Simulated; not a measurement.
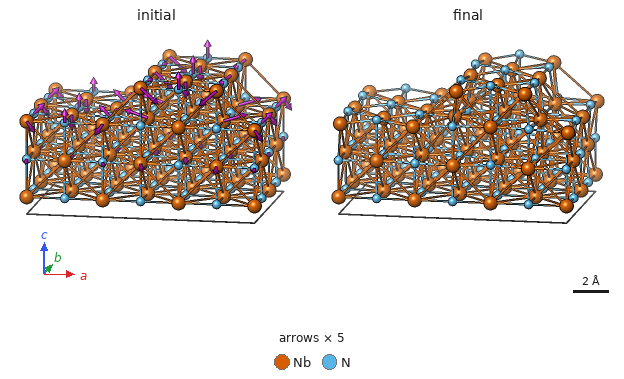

The structure of a slab of composition NbN (cut from the Fm-3m phase) before (left) and after (right) a constrained relaxation, at one scale. The purple arrows give the displacements, magnified 5 times.

A ball-and-stick model of the 1 × 2 repeat of the cell, outlined in the plane, without the vacuum (origin shifted), seen slightly off an axis.

Case: stripe over 1.5 of 3 cells, two steps. 12 atoms are held fixed.

All numbers below come from an electronic-structure code, DFT PBE, scalar-relativistic, plane waves, PAW.

Input file:
```yaml
crystal:
  lattice:
    - [13.2646291947, 0.0, 0.0]
    - [0.0, 4.4215430649, 0.0]
    - [0.0, 0.0, 18.6323145973]
  atoms:
    - { symbol: Nb, position: [0.1666666667, 0.0, 0.0805052959] }
    - { symbol: "N", position: [0.0, 0.0, 0.0805052959] }
    - { symbol: Nb, position: [0.1666666667, 0.5, 0.1991578402] }
    - { symbol: "N", position: [0.0, 0.5, 0.1991578402] }
    - { symbol: Nb, position: [0.0, 0.0, 0.1991578402] }
    - { symbol: "N", position: [0.1666666667, 0.0, 0.1991578402] }
    - { symbol: Nb, position: [0.0, 0.5, 0.0805052959] }
    - { symbol: "N", position: [0.1666666667, 0.5, 0.0805052959] }
    - { symbol: Nb, position: [0.5, 0.0, 0.0805052959] }
    - { symbol: "N", position: [0.3333333333, 0.0, 0.0805052959] }
    - { symbol: Nb, position: [0.5, 0.5, 0.1991578402] }
    - { symbol: "N", position: [0.3333333333, 0.5, 0.1991578402] }
    - { symbol: Nb, position: [0.3333333333, 0.0, 0.1991578402] }
    - { symbol: "N", position: [0.5, 0.0, 0.1991578402] }
    - { symbol: Nb, position: [0.3333333333, 0.5, 0.0805052959] }
    - { symbol: "N", position: [0.5, 0.5, 0.0805052959] }
    - { symbol: Nb, position: [0.8333333333, 0.0, 0.0805052959] }
    - { symbol: "N", position: [0.6666666667, 0.0, 0.0805052959] }
    - { symbol: Nb, position: [0.8333333333, 0.5, 0.1991578402] }
    - { symbol: "N", position: [0.6666666667, 0.5, 0.1991578402] }
    - { symbol: Nb, position: [0.6666666667, 0.0, 0.1991578402] }
    - { symbol: "N", position: [0.8333333333, 0.0, 0.1991578402] }
    - { symbol: Nb, position: [0.6666666667, 0.5, 0.0805052959] }
    - { symbol: "N", position: [0.8333333333, 0.5, 0.0805052959] }
    - { symbol: Nb, position: [0.1666666667, 0.0, 0.3178103844] }
    - { symbol: "N", position: [0.0, 0.0, 0.3178103844] }
    - { symbol: Nb, position: [0.0, 0.5, 0.3178103844] }
    - { symbol: "N", position: [0.1666666667, 0.5, 0.3178103844] }
    - { symbol: Nb, position: [0.5, 0.0, 0.3178103844] }
    - { symbol: "N", position: [0.3333333333, 0.0, 0.3178103844] }
    - { symbol: Nb, position: [0.3333333333, 0.5, 0.3178103844] }
    - { symbol: "N", position: [0.5, 0.5, 0.3178103844] }
    - { symbol: Nb, position: [0.8333333333, 0.0, 0.3178103844] }
    - { symbol: "N", position: [0.6666666667, 0.0, 0.3178103844] }
    - { symbol: Nb, position: [0.6666666667, 0.5, 0.3178103844] }
    - { symbol: "N", position: [0.8333333333, 0.5, 0.3178103844] }
    - { symbol: Nb, position: [0.1666666667, 0.5, 0.4364629287] }
    - { symbol: "N", position: [0.0, 0.5, 0.4364629287] }
    - { symbol: Nb, position: [0.0, 0.0, 0.4364629287] }
    - { symbol: "N", position: [0.1666666667, 0.0, 0.4364629287] }
    - { symbol: "N", position: [0.3333333333, 0.5, 0.4364629287] }
    - { symbol: Nb, position: [0.3333333333, 0.0, 0.4364629287] }
basis:
  ecutwfc: 420
kpoints:
  mp_grid: { grid: [3, 8, 1] }
hamiltonian:
  xc: pbe
scf:
  occupations: { method: gaussian, width: 0.1 }
output:
  forces: true
  eigenvalues: true
  write_density: true
  write_potential: true
  elf: true
  volumetric_format: npy
relax:
  adjacent_minimum: "off"
  f_tol: 0.02
  max_steps: 45
  constraints: [{ sites: [0, 1, 6, 7, 8, 9, 14, 15, 16, 17, 22, 23] }]
efield:
  axis: 3
  dipole_correction: true
  ramp_width: 0.04
```

Command:
```bash
dft run input.yaml --threads 4 --pin off --max-ram 11264MiB --backend cpu --events-out ev --progress --plain --runs-dir out
```

**What changed between the two?**

The largest moves, 0.30 Å, are those of Nb27 and Nb31. Nb31 goes at 72° to the normal (+c side). By element the largest moves are Nb 0.30 Å, N 0.22 Å. The lattice vectors keep their values. Among the contacts that change: Nb3–Nb27 3.127 → 3.459 Å, Nb25–Nb39 3.127 → 2.826 Å, N28–Nb31 2.211 → 2.495 Å, Nb25–Nb27 3.127 → 3.332 Å. Among the angles between lasting bonds that change: Nb39–N40–Nb42 180.0° → 156.8°, Nb37–N40–Nb37 180.0° → 158.3°, Nb35–N34–Nb35 180.0° → 161.7°. Over 7 accepted moves (10 points after the start) the energy falls by 2.716 eV per cell of the calculation. The largest force component left free by the constraints goes from 2.9 to 0.012 eV/Å. The line search rejected the trial steps at points 7, 9 of the run, counted from 0. 1 step only repeated the SCF at the same geometry.

Timing: a run of the PBE relaxation behind this (42 atoms in its input) needed 8.5 min on 4 threads of Intel Xeon 6975P-C (Granite Rapids), with a peak memory of 5.3 GiB. The host was shared, and the program was a development build.
